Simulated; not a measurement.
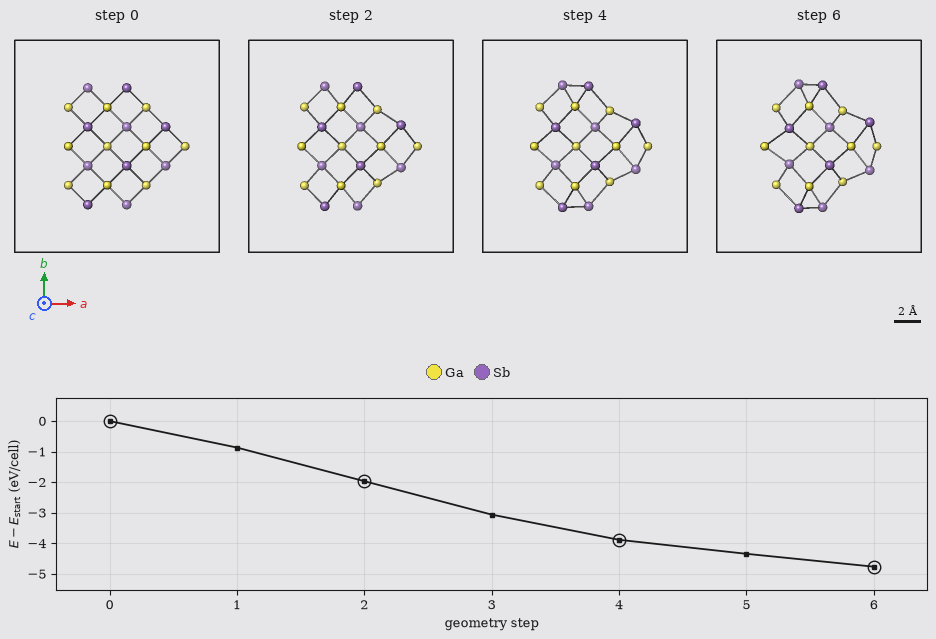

Frames of a relaxation of a wire of composition GaSb, marked on the history of the run. The picture is a ball-and-stick view of the cell of the calculation, with the vacuum cut short, seen along the c axis.

Case: wire along [0 0 1], 20 atoms a period.

The calculation used an electronic-structure code, DFT PBE, scalar-relativistic, plane waves, PAW. Settings: plane-wave cutoff 420 eV; k-point mesh 1 × 1 × 9; occupations gaussian; smearing width 0.05 eV; collinear spin; cell relaxed at fixed a, b, alpha, beta, gamma; force threshold 0.02 eV/Å; at most 45 steps.

Describe the path.

Answer. The run was cut off at its time limit before the relaxation converged, so the last structure is only a point on the way. The largest moves relative to the structure's centre, 0.90 Å, are those of Sb atoms. By element the largest moves are Sb 0.90 Å, Ga 0.82 Å. Along the periodic axis the drawn cell goes c 6.214 → 5.993 Å (−3.5 %). Near-neighbour distances that change, for instance: Sb–Sb 4.394 → 2.807 Å, Ga–Sb 2.691 → 2.788 Å, Ga–Sb 2.691 → 2.762 Å, Ga–Sb 2.691 → 2.637 Å. New near contacts form: Sb–Sb (4.39 → 2.81 Å). Bond angles that change, for instance: Sb–Ga–Sb 109.5° → 155.6°, Ga–Sb–Ga 109.5° → 84.7°, Ga–Sb–Ga 109.5° → 86.0°. After 6 geometry steps the energy has fallen by 4.763 eV per cell of the calculation. Largest force component: 0.58 eV/Å at the start, 0.69 eV/Å at the end. The program noted that the starting moments weren't kept. Cost: 45 min on 4 threads of Arm Neoverse V2, with other jobs on the host, peak memory 7.5 GiB. From step 0 to 2: Ga atoms move most (0.38 Å), energy −1.966 eV per cell of the calculation. From step 2 to 4: Sb atoms move most (0.39 Å), energy −1.918 eV per cell of the calculation. From step 4 to 6: a Ga atom moves most (0.40 Å), energy −0.879 eV per cell of the calculation.
